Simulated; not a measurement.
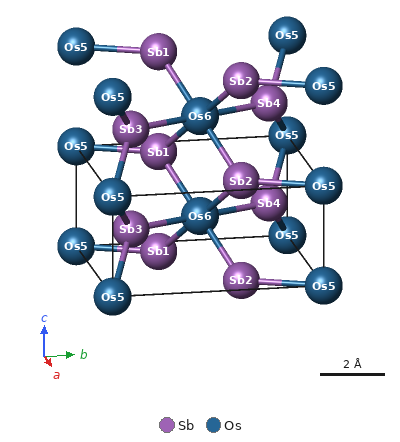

*The input geometry (ball-and-stick view of the cell of the calculation, repeated 1 × 1 × 2, seen slightly off an axis; atoms are numbered from 1 in the order of the input). An atom can appear more than once, as a periodic image.*

Near neighbours in the periodic cell (some may lie outside the picture): Sb has 3 Os at 2.65 to 2.67 Å and 1 Sb at 2.88 Å; Os has 6 Sb at 2.65 to 2.67 Å.

## Geometry relaxation of Sb₂Os

System: Sb₂Os (Pnnm, 6 atoms in the cell).
Method: DFT r2SCAN, scalar-relativistic, plane waves, PAW, no spin polarisation.

The structure derives from an entry of the Crystallography Open Database. Figures and captions count atoms from 1; the log counts them from 0 in places.

**What the program printed**
```
Engine: dft, aarch64-unknown-linux-gnu
Pseudopotentials: kind: paw
Pseudopotential: Sb, paw, valence charge 15, recommended cutoff 500 eV (meta_gga), Sb.paw
Pseudopotential: Os, paw, valence charge 16, recommended cutoff 500 eV (meta_gga), Os.paw
Functional definition: r2SCAN
  parameter k0 = 0.174
  parameter k1 = 0.065
  parameter a1 = 4.9479
  exchange = r2scan_x(k0 = k0, k1 = k1, a1 = a1)
  correlation = r2scan_c
Crystal: 6 atoms, lattice volume = 130.061 Å³
Basis set: ecut = 500 eV, 3315 PW (Γ), exchange–correlation on 180×200×96 points (64 copies of the dense FFT grid, shifted against one another)
Bands: 56, of which v1, the nominal top of the filled ones, is band 46 counted from 1 (45 counted from 0)
Symmetry: 8 space group operations
Space group: Pnnm (ITA 58), of the structure as read, at distance tolerance 5.1e-5 Å
k-points: 112 of 432
Non-local potential: Sb, projectors of the file, l = 0: 2, l = 1: 2, l = 2: 2, l = 3: 2
Non-local potential: Os, projectors of the file, l = 0: 3, l = 1: 2, l = 2: 2, l = 3: 1
PAW form: soft (Blöchl's): semilocal exchange-correlation on the pseudo side does not see the compensation charge
PAW frozen core: Sb, regenerated for the run's functional (the file was generated under x = pbe(κ = 0.804, μ = 0.2195149727645171), c = pbe(β = 0.06672455060314922))
PAW frozen core: Os, regenerated for the run's functional (the file was generated under x = pbe(κ = 0.804, μ = 0.2195149727645171), c = pbe(β = 0.06672455060314922))
PAW one-centre angular grid: Sb, 590 points (default); XC on 160 Gauss nodes
PAW one-centre angular grid: Os, 590 points (default); XC on 160 Gauss nodes
Initial density: superposition of atomic densities (neutral atoms: chi_scale 0, normalization atom), corrected by the library's trained network
Initial wavefunctions: pseudopotential atomic-orbital guess
Functional: x = r2scan, c = r2scan; τ floored in thin density (d = 2e-4 eV/Å³)
SCF iter   1: F=—  HF=-48792.058776 eV  |F-HF|=—  |Δ(HF+E_count)|=         —  Δρ=9.11e-3  dr2=1.59e-1  dr2_τ=1.20e-1  ethr=1.77e-3  ⟨swp⟩=6.5  Hψ=23912  notcnv=0  defer=13
preconditioner: auto → Resta (q_TF=auto, 2.575 Å⁻¹)  ε∞=6.5  [insulator: Δε(μ)=0.409 eV  Ē_g=8.314 eV  σ=0.020 eV  W_gap=1.00  n_scr=38 (ndim 8)  ℏωp=19.5 eV  f_vac=0.000  D(μ)=0.00/eV (n_scr^D=0)  ε∞_Penn≈6.5]
SCF iter   2: F=—  HF=-48792.123865 eV  |F-HF|=—  |Δ(HF+E_count)|=   6.51e-2  Δρ=3.89e-3  dr2=9.89e-3  dr2_τ=9.99e-3  ethr=1.73e-4  ⟨swp⟩=2.0  Hψ=9630  notcnv=0  defer=352
SCF iter   3: F=—  HF=-48792.127072 eV  |F-HF|=—  |Δ(HF+E_count)|=   3.21e-3  Δρ=2.21e-3  dr2=3.24e-3  dr2_τ=2.77e-4  ethr=1.08e-5  ⟨swp⟩=2.0  Hψ=8575  notcnv=0  defer=352
SCF iter   4: F=—  HF=-48792.127884 eV  |F-HF|=—  |Δ(HF+E_count)|=   8.13e-4  Δρ=9.63e-4  dr2=6.21e-4  dr2_τ=2.52e-5  ethr=3.52e-6  ⟨swp⟩=1.2  Hψ=6140  notcnv=0  defer=352
SCF iter   5: F=—  HF=-48792.128042 eV  |F-HF|=—  |Δ(HF+E_count)|=   1.58e-4  Δρ=1.78e-4  dr2=2.93e-5  dr2_τ=9.52e-7  ethr=6.75e-7  ⟨swp⟩=2.2  Hψ=8493  notcnv=0  defer=352
SCF iter   6: F=—  HF=-48792.128055 eV  |F-HF|=—  |Δ(HF+E_count)|=   1.26e-5  Δρ=2.87e-5  dr2=1.24e-6  dr2_τ=4.86e-8  ethr=3.19e-8  ⟨swp⟩=2.0  Hψ=7921  notcnv=0  defer=352
SCF iter   7: F=-48792.128055 eV  HF=-48792.128055 eV  |F-HF|=6.59e-9  |Δ(HF+E_count)|=   4.66e-7  Δρ=3.58e-6  dr2=2.28e-8  dr2_τ=8.22e-10  ethr=1.09e-10  ⟨swp⟩=12.8  Hψ=45406  notcnv=0
SCF 1 converged in 7 iterations: F = -48792.128055 eV  dr2 = 2.28e-8
  greatest PAW one-centre occupation: 1.000 electrons in one spin orbital (limit 2), on the Os atom at site 5 (counted from 0), in its partial waves of l = 0
relax step   1: F+E_penalty+E_count = -48792.12805544 eV  Δ(F+E_penalty+E_count) = +0.000e0 eV  max|allowed force component| = 2.509e-3 eV/Å  Δτ_max = 0.0000 Å  P = +0.005 GPa  Ω = 130.061 Å³  (7 SCF iters, dr2 threshold 1.00e-7 eV, accepted)
Initial density: handed on by an earlier stage of this run
Initial wavefunctions: pseudopotential atomic-orbital guess (no wavefunctions were taken with the density)
iter 1 solved again at ethr=5.92e-8 eV; its pass at ethr=3.10e-3 eV (dr2=5.45e-5 eV) is discarded
SCF iter   1: F=—  HF=-48792.128057 eV  |F-HF|=—  |Δ(HF+E_count)|=         —  Δρ=3.63e-6  dr2=2.22e-8  dr2_τ=8.91e-10  ethr=5.92e-8  ⟨swp⟩=3.9  Hψ=40464  notcnv=0
preconditioner: auto → Resta (q_TF=auto, 2.575 Å⁻¹)  ε∞=6.6  [insulator: Δε(μ)=0.504 eV  Ē_g=8.291 eV  σ=0.020 eV  W_gap=1.00  n_scr=38 (ndim 8)  ℏωp=19.5 eV  f_vac=0.000  D(μ)=0.00/eV (n_scr^D=0)  ε∞_Penn≈6.6]
SCF iter   2: F=—  HF=-48792.128055 eV  |F-HF|=—  |Δ(HF+E_count)|=   1.30e-6  Δρ=2.45e-6  dr2=1.05e-8  dr2_τ=2.40e-10  ethr=2.41e-11  ⟨swp⟩=2.9  Hψ=12529  notcnv=0
SCF iter   3: F=—  HF=-48792.128055 eV  |F-HF|=—  |Δ(HF+E_count)|=   5.97e-9  Δρ=1.29e-6  dr2=4.31e-9  dr2_τ=1.05e-9  ethr=1.15e-11  ⟨swp⟩=2.0  Hψ=8288  notcnv=0
SCF iter   4: F=—  HF=-48792.128055 eV  |F-HF|=—  |Δ(HF+E_count)|=  1.24e-10  Δρ=3.09e-7  dr2=7.85e-11  dr2_τ=3.32e-11  ethr=4.69e-12  ⟨swp⟩=2.0  Hψ=7776  notcnv=0
SCF iter   5: F=-48792.128055 eV  HF=-48792.128055 eV  |F-HF|=1.46e-11  |Δ(HF+E_count)|=  2.18e-11  Δρ=1.18e-7  dr2=1.31e-11  dr2_τ=9.67e-13  ethr=1.00e-12  ⟨swp⟩=6.1  Hψ=25545  notcnv=0
SCF 2 converged in 5 iterations: F = -48792.128055 eV  dr2 = 1.31e-11
relax step   2: F+E_penalty+E_count = -48792.12805545 eV  Δ(F+E_penalty+E_count) = -4.977e-9 eV  max|allowed force component| = 2.498e-3 eV/Å  Δτ_max = 0.0000 Å  P = +0.005 GPa  Ω = 130.061 Å³  stress off target by 2.67e-2 GPa  SCF on the basis re-selected at this cell (its energy is not comparable with the rows above)  (5 SCF iters)
```

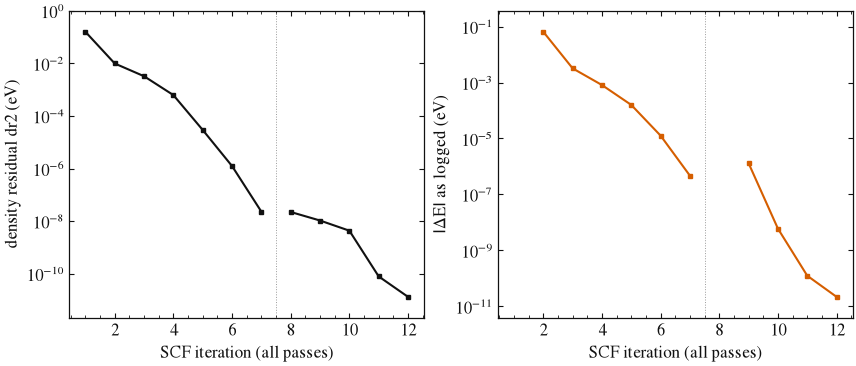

*Convergence of the self-consistent field: density residual dr2 and size of the energy change against the SCF iteration. The dotted lines part the SCF passes of the relaxation: geometry steps, rejected trials and re-solves on a re-selected basis.*

The passes take 7 and 5 iterations.

```
basis re-selected at this cell: Δ(F+E_penalty+E_count) = -4.977e-9 eV, ΔP = +0.000 GPa vs the last step (what re-selecting the basis moved, of the pressure what is left beyond the Pulay correction that the steps carried, after the strain that the cell walked since its last selection, with what the two solves' SCF thresholds leave and, on support functions, any second-order correction that the steps lacked; it is no measure of the basis error at this ecutwfc). This SCF's stress stands 2.67e-2 GPa from its target on what of the cell is left free (relax.cell.stress_tol is 5.00e-2 GPa) and its largest allowed force component is 2.50e-3 eV/Å (relax.f_tol is 5.00e-3 eV/Å): within both
SCF converged after 5 iterations
Free energy (F): -48792.128055 eV
Harris-Foulkes:  -48792.128055 eV  (|F-HF|=1.46e-11)
Internal energy: -48792.128055 eV  (E = F + TS)
E sigma→0 (E₀):  -48792.128055 eV
Fermi energy:    14.730800 eV
--- Per-component energies (eV) ---
  E_band       = -901.297949
  E_kinetic    = 1962.299773
  E_local      = -8130.026862  (includes V_loc(G=0)·N_el)
  E_nonlocal   = 1456.455801
  E_hartree    = 3632.431307
  E_xc         = -1017.353758
  E_vxc        = -1041.846302  (∫ρ·V_xc dr)
  E_paw        = -36495.641391  (= ΣΔE_a)
  E_vpaw       = -2477.224981  (= ΣTr[D̂ρ^β])
  E_aug_tail   = -0.000294  (compensation charges beyond the density's cutoff)
  E_vtau       = 64.182174  (kinetic-family band-sum trace: ∫τ·v_τ [+ j·A + Jᵃ·Aᵃ] dr)
  E_ewald      = -10201.546754
  E_core_change = 1.254122  (= ΣΔE_core)
  E_smearing   = -0.000000  (= −TS)
  E_closure    = 0.000000  (closes the sum)
  Σ components = -48792.128055   (vs F -48792.128055, Δ=0.00e0)
--- Forces (eV/Å), atoms counted from 1 ---
  atom   1  Sb     0.00157991    -0.00249820    -0.00000000
  atom   2  Sb    -0.00157991     0.00249820     0.00000000
  atom   3  Sb     0.00157991     0.00249820    -0.00000000
  atom   4  Sb    -0.00157991    -0.00249820     0.00000000
  atom   5  Os    -0.00000000    -0.00000000     0.00000000
  atom   6  Os     0.00000000     0.00000000     0.00000000
  max |Σ_I F_I| component: 3.47e-18 eV/Å
--- Stress (GPa, compression-positive) ---
        0.005053       0.000000       0.000000
        0.000000      -0.016396       0.000000
        0.000000       0.000000       0.026689
  P = ⅓ Tr σ = 0.0051 GPa (0.051 kbar)
--- Band table (eV; the first three rows and the last of 112) ---
  k-point 0: bands = ["-72.7518", "-72.7517", "-31.7035", "-31.7029", "-31.6852", "-31.6848", "-31.4475", "-31.4468", "-15.1201", "-15.1131", "-15.0286", "-15.0270", "-15.0167", "-15.0012", "-14.9751", "-14.9580", "-14.9462", "-14.9346", "-14.9270", "-14.9224", "-14.9185", "-14.9122", "-14.9109", "-14.9093", "-14.8765", "-14.8576", "-14.8386", "-14.8250", "1.4896", "3.7790", "4.8701", "5.2943", "7.8142", "8.9462", "10.1259", "11.0302", "11.2073", "11.7283", "12.0106", "12.6354", "12.6844", "12.7282", "13.3269", "13.9115", "13.9586", "14.0961", "16.6733", "17.1996", "18.1785", "18.6522", "19.0030", "20.1248", "20.2142", "21.6631", "21.9797", "22.5543"]
  k-point 1: bands = ["-72.7516", "-72.7515", "-31.7099", "-31.7093", "-31.6846", "-31.6841", "-31.4469", "-31.4462", "-15.1138", "-15.1070", "-15.0206", "-15.0195", "-15.0191", "-15.0044", "-14.9762", "-14.9601", "-14.9436", "-14.9325", "-14.9287", "-14.9220", "-14.9212", "-14.9157", "-14.9126", "-14.9098", "-14.8757", "-14.8573", "-14.8382", "-14.8253", "1.5986", "3.8741", "4.9415", "5.3526", "7.9534", "9.0317", "10.2492", "10.9063", "11.2748", "11.5801", "11.9596", "12.6454", "12.8193", "12.8234", "13.3044", "13.7558", "13.8555", "14.0577", "16.0498", "17.2403", "18.1903", "18.2047", "18.8416", "20.1735", "20.4270", "20.6585", "20.8212", "22.9874"]
  k-point 2: bands = ["-72.7510", "-72.7509", "-31.7274", "-31.7269", "-31.6828", "-31.6824", "-31.4453", "-31.4447", "-15.0973", "-15.0912", "-15.0267", "-15.0132", "-14.9987", "-14.9976", "-14.9790", "-14.9657", "-14.9360", "-14.9333", "-14.9289", "-14.9258", "-14.9224", "-14.9215", "-14.9211", "-14.9098", "-14.8735", "-14.8567", "-14.8371", "-14.8262", "1.9225", "4.1506", "5.1499", "5.5209", "8.3582", "9.2801", "10.5739", "10.6152", "11.2985", "11.4882", "11.6366", "12.6025", "12.9832", "13.0040", "13.2172", "13.4306", "13.6065", "13.9104", "15.2242", "16.8559", "17.2119", "17.9899", "18.9922", "19.5479", "19.6294", "20.0264", "21.0065", "21.6763"]
  k-point 111: bands = ["-72.7488", "-72.7488", "-31.7984", "-31.7984", "-31.6755", "-31.6755", "-31.4387", "-31.4387", "-15.0489", "-15.0489", "-15.0369", "-15.0369", "-15.0020", "-15.0020", "-14.9565", "-14.9565", "-14.9465", "-14.9465", "-14.9149", "-14.9149", "-14.9098", "-14.9098", "-14.8834", "-14.8834", "-14.8580", "-14.8580", "-14.8362", "-14.8362", "4.9467", "4.9467", "6.5181", "6.5181", "8.8991", "8.8991", "9.0224", "9.0224", "11.2276", "11.2276", "11.4476", "11.4476", "12.7331", "12.7331", "12.8819", "12.8819", "14.4788", "14.4788", "15.7818", "15.7818", "17.1911", "17.1911", "18.2427", "18.2427", "19.6192", "19.6192", "19.8062", "19.8062"]
--- Relaxed structure (1 steps of the walk, 1 accepted, 1 SCFs on fresh bases) ---
  F+E_penalty+E_count = -48792.12805545 eV   max|allowed force component| = 2.498e-3 eV/Å   (the final SCF, on the basis selected at the relaxed cell)
  cell:  # Å, volume = 130.0613 Å³
    - [5.9669932012, 0.0, 0.0]
    - [0.0, 6.7228273284, 0.0]
    - [0.0, 0.0, 3.2422064246]
  atoms:
    - { symbol: Sb, position: [0.1818975722, 0.35889370279999994, 0.0] }
    - { symbol: Sb, position: [0.8181024278, 0.6411062971999999, 0.0] }
    - { symbol: Sb, position: [0.6818975721999999, 0.14110629719999998, 0.5] }
    - { symbol: Sb, position: [0.3181024278, 0.8588937027999998, 0.5] }
    - { symbol: Os, position: [0.0, 0.0, 0.0] }
    - { symbol: Os, position: [0.5, 0.49999999999999994, 0.5] }
```

**Trajectory as extended XYZ (Å, eV, eV/Å), 2 frames, from step=1 to step=2**
```
6
Lattice="5.9670 0.0000 0.0000 0.0000 6.7228 0.0000 0.0000 0.0000 3.2422" Properties=species:S:1:pos:R:3:forces:R:3 step=1 energy=-48792.12806 pressure_GPa=0.01
Sb    1.0854    2.4128    0.0000    0.0016  -0.0025   0.0000
Sb    4.8816    4.3100    0.0000   -0.0016   0.0025   0.0000
Sb    4.0689    0.9486    1.6211    0.0016   0.0025   0.0000
Sb    1.8981    5.7742    1.6211   -0.0016  -0.0025   0.0000
Os    0.0000    0.0000    0.0000    0.0000   0.0000   0.0000
Os    2.9835    3.3614    1.6211    0.0000   0.0000   0.0000
6
Lattice="5.9670 0.0000 0.0000 0.0000 6.7228 0.0000 0.0000 0.0000 3.2422" Properties=species:S:1:pos:R:3:forces:R:3 step=2 energy=-48792.12806 pressure_GPa=0.01
Sb    1.0854    2.4128    0.0000    0.0016  -0.0025   0.0000
Sb    4.8816    4.3100    0.0000   -0.0016   0.0025   0.0000
Sb    4.0689    0.9486    1.6211    0.0016   0.0025   0.0000
Sb    1.8981    5.7742    1.6211   -0.0016  -0.0025   0.0000
Os    0.0000    0.0000    0.0000    0.0000   0.0000   0.0000
Os    2.9835    3.3614    1.6211    0.0000   0.0000   0.0000
```

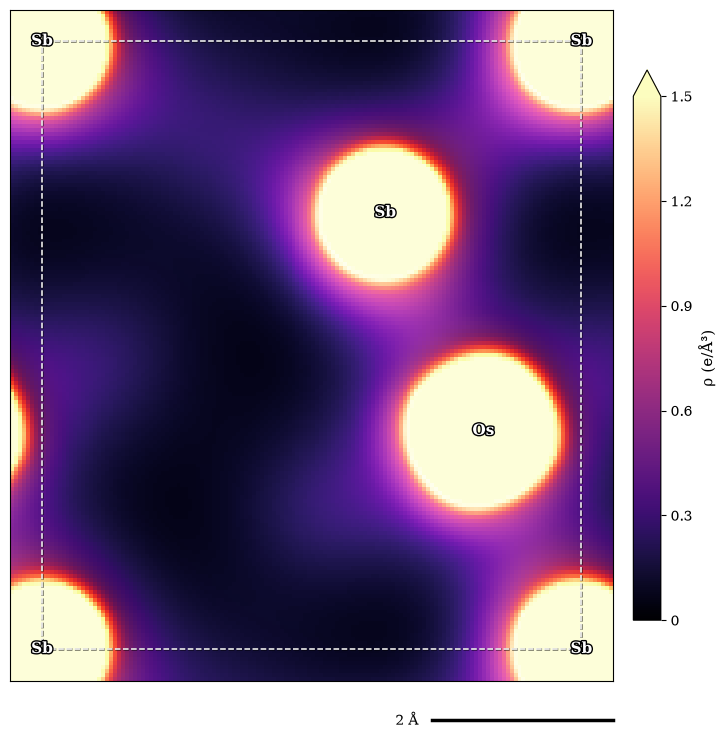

*Valence electron density on the (001) plane of the conventional cell.*

Sb–Os (2.65 Å): the density is about 0.5 e/Å³ at the midpoint. Sb–Sb (2.88 Å): ρ at the midpoint is about 0.4 e/Å³. Away from the nuclei the density in this plane falls to 0.04 e/Å³ at its lowest. The plotted fields are those of the smooth pseudo-waves, so they aren't physical inside the PAW spheres.

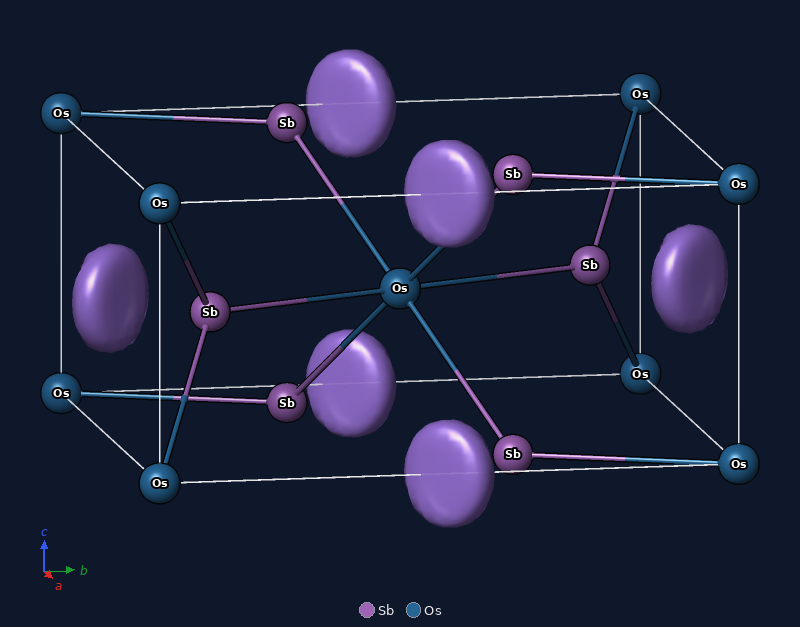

*Isosurface of the ELF at 0.65 (purple), seen slightly off an axis. Only the valence region is drawn (cores and ρ < 0.01 e/Å³ removed). Sticks mark near contacts. The outline is the cell set on symmetry axes.*

The ELF exceeds this value in two regions between bonded Sb–Sb atoms (shared pairs), counted in one cell of 6 atoms. Profiles from the grid: Sb–Os (2.65 Å): the ELF is about 0.50 at the midpoint. Sb–Sb (2.88 Å): the ELF peaks at about 0.75 between the atoms (a shared electron pair).

This output came from the following input.

**Input**
```yaml
crystal:
  lattice:
    - [5.9669932012, 0.0, 0.0]
    - [0.0, 6.7228273284, 0.0]
    - [0.0, 0.0, 3.2422064246]
  atoms:
    - { symbol: Sb, position: [0.1818975722, 0.3588937028, 0.0] }
    - { symbol: Sb, position: [0.8181024278, 0.6411062972, 0.0] }
    - { symbol: Sb, position: [0.6818975722, 0.1411062972, 0.5] }
    - { symbol: Sb, position: [0.3181024278, 0.8588937028, 0.5] }
    - { symbol: Os, position: [0.0, 0.0, 0.0] }
    - { symbol: Os, position: [0.5, 0.5, 0.5] }
basis:
  ecutwfc: 500
kpoints:
  mp_grid: { grid: [6, 6, 12] }
hamiltonian:
  xc: r2scan
scf:
  occupations: { method: gaussian, width: 0.02 }
output:
  forces: true
  stress: true
  eigenvalues: true
  write_density: true
  write_potential: true
  elf: true
  volumetric_format: npy
relax:
  adjacent_minimum: "off"
  f_tol: 0.005
  max_steps: 80
  cell: { stress_tol: 0.05 }
```

Launch command:
```bash
dft run input.yaml --threads 1 --pin off --max-ram 2560MiB --backend cpu --events-out ev --progress --plain --runs-dir out
```

**Summary**

| quantity | value |
| --- | --- |
| outcome | converged |
| space group (tolerance 0.01 Å) | Pnnm (58) |
| electrons treated | 92 |
| free energy | −48792.1281 eV |
| Fermi energy | 14.731 eV |
| gap on the k-point mesh | 0.50 eV |
| pressure | 0.01 GPa |
| final volume | 130.06 Å³ |
| largest force (length of the vector) at the end | 0.003 eV/Å |
| final cell | a = 5.967 Å, b = 6.723 Å, c = 3.242 Å, α = 90.00°, β = 90.00°, γ = 90.00° |
| hardware | 1 thread of Arm Neoverse V1, 24 GiB of memory available, shared host |
| wall time | 3.9 min |
| peak memory | 1.1 GiB |

**Notes**

Spin–orbit coupling is left out, which matters for Os.
